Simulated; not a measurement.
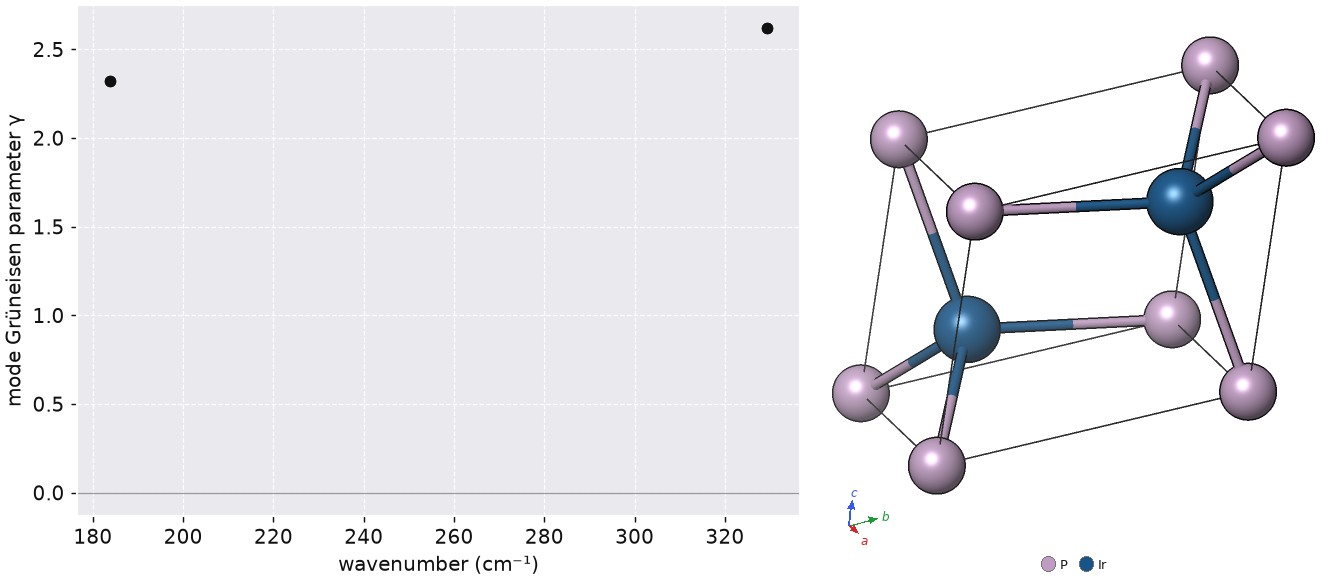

The picture above shows the mode Grüneisen parameters against frequency for PIr₂, space group Fm-3m (No. 225). The cell is drawn beside the plot.

Structure:
```
CELL_PARAMETERS angstrom
0.00000 2.76691 2.76691
2.76691 0.00000 2.76691
2.76691 2.76691 0.00000
ATOMIC_POSITIONS crystal
P 0.00000 0.00000 0.00000
Ir 0.25000 0.25000 0.25000
Ir 0.75000 0.75000 0.75000
```

How it was computed, with an electronic-structure code: mode Grüneisen parameters, minus d ln(frequency) over d ln(volume), from cells at 0.98 and 1.02 times the rest volume with shape and atoms relaxed, modes matched by rank; plane waves with PAW datasets, Γ-centred k mesh. Level: PBEsol, no spin polarisation.

wave cutoff 420 eV; k mesh 14×14×14; occupations Fermi–Dirac; smearing width 0.15 eV; phonon method linear response; q mesh 1×1×1.

### What range do the mode Grüneisen parameters cover, and does any mode soften under pressure?

They run from 2.32 to 2.62; none is negative, so every mode shown stiffens under compression.

Keep in mind: metal sensitive to the k mesh.

Wall-clock times: PBEsol single point (2 runs, 3 atoms), 5 to 5.3 s each; PBEsol cell relaxation (3 atoms), 18 s; PBEsol phonon run (3 runs), 65 to 82 s each. They ran on one thread of Arm Neoverse V1 or Arm Neoverse V2. This isn't a like-for-like benchmark. The hosts were shared with other jobs. The program was a development build.
